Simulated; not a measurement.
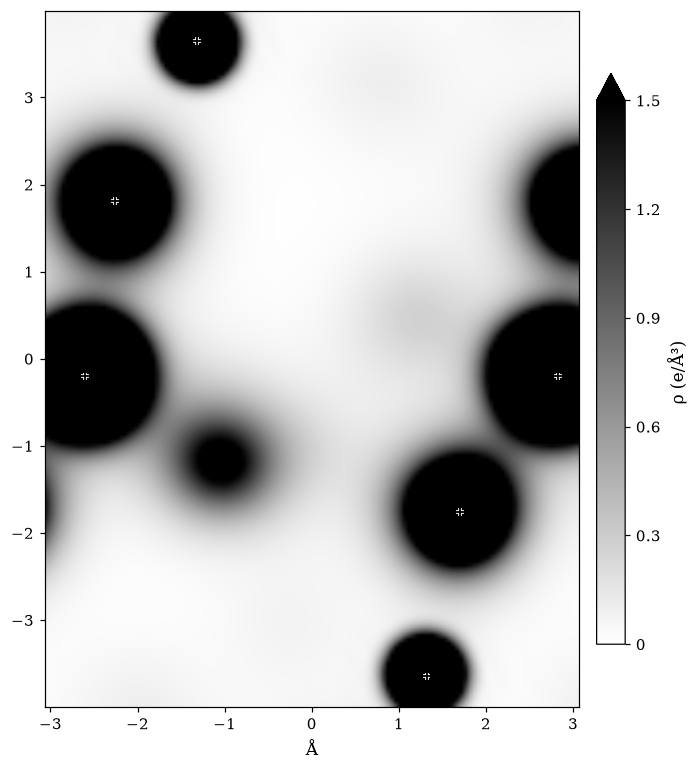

The valence pseudo-density on a plane through atoms (crosses mark nuclei in the plane).

The calculation used DFT PBEsol, scalar-relativistic, plane waves, PAW.

Candidates:
A. LiNbO₃, a = 5.03 Å, b = 5.05 Å, c = 5.43 Å, α = 84.65°, β = 62.44°, γ = 78.36°. Space group P-1; a cell that goes back to a database of computed crystals (as listed there, or changed since), not necessarily the ambient phase; not relaxed (largest force 1.8 eV/Å); computed pressure about −4 GPa in this cell; PAW files of the earlier set (soft_1).
B. ZnO₂, a = 6.80 Å, b = 6.80 Å, c = 8.64 Å, α = 90.00°, β = 90.00°, γ = 120.00°. Space group R-3; a cell that goes back to a database of computed crystals (as listed there, or changed since), not necessarily the ambient phase; not relaxed (largest force 0.7 eV/Å); PAW files of the earlier set (soft_1).

**Which system is this?**

Candidate A: LiNbO₃ on the (11̄0) plane of the conventional cell, which holds Li, Nb and O. Nb–O (1.93 Å): the density is about 1.1 e/Å³ at the midpoint. Li–O (1.93 Å): ρ at the midpoint is about 0.38 e/Å³.

Time and hardware: of two timed runs behind this (PBEsol single point; inputs of 10 to 12 atoms), the shorter needed 10 s of wall time and the longer 23 s, on 4 threads of AMD EPYC 7R43 (Zen 3) or Arm Neoverse N1. The hosts were shared with other jobs. The program was a development build.
